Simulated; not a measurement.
C

```cif
data_structure
_symmetry_space_group_name_H-M 'P 1'
_symmetry_Int_Tables_number 1
_cell_length_a 2.4250
_cell_length_b 2.4250
_cell_length_c 3.6854
_cell_angle_alpha 90.000
_cell_angle_beta 90.000
_cell_angle_gamma 120.000
_cell_volume 18.77
loop_
_atom_site_label
_atom_site_type_symbol
_atom_site_fract_x
_atom_site_fract_y
_atom_site_fract_z
_atom_site_occupancy
C1 C 0.33333 0.66667 0.00000 1
C2 C 0.66667 0.33333 0.00000 1
```

Space group P6/mmm; a cell that goes back to a database of computed crystals (as listed there, or changed since), not necessarily the ambient phase; computed pressure about 14 GPa in this cell.

These are results of DFT PBE+D3(BJ), scalar-relativistic, plane waves, PAW, not measurements.

> Predict the valence pseudo-density and electron localisation function between the atoms.

C–C (1.40 Å): ρ is about 2.1 e/Å³ halfway; the ELF peaks at about 0.95 between the atoms.

> Does the calculation make it a metal, or give it a gap?

It is gapless in this calculation (a metal or semimetal).

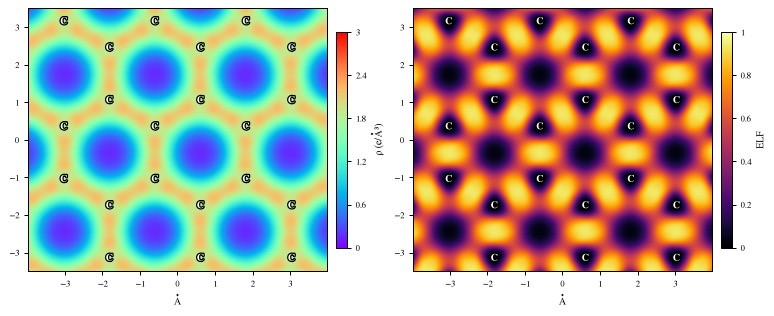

Computed valence pseudo-density and electron localisation function on the (001) plane of the conventional cell, in this order. 

In a PAW calculation such maps are meaningful between the atoms, not at the nuclei.

Run time: the PBE+D3(BJ) single point behind this (2 atoms in its input) needed 12 s of wall time on one thread of Arm Neoverse V1, with a peak memory of 0.41 GiB. Launch command: `dft run input.yaml --threads 1 --pin off --max-ram 2560MiB --backend cpu --events-out ev --progress --plain --runs-dir out`. The host was shared with other jobs. The program was a development build.
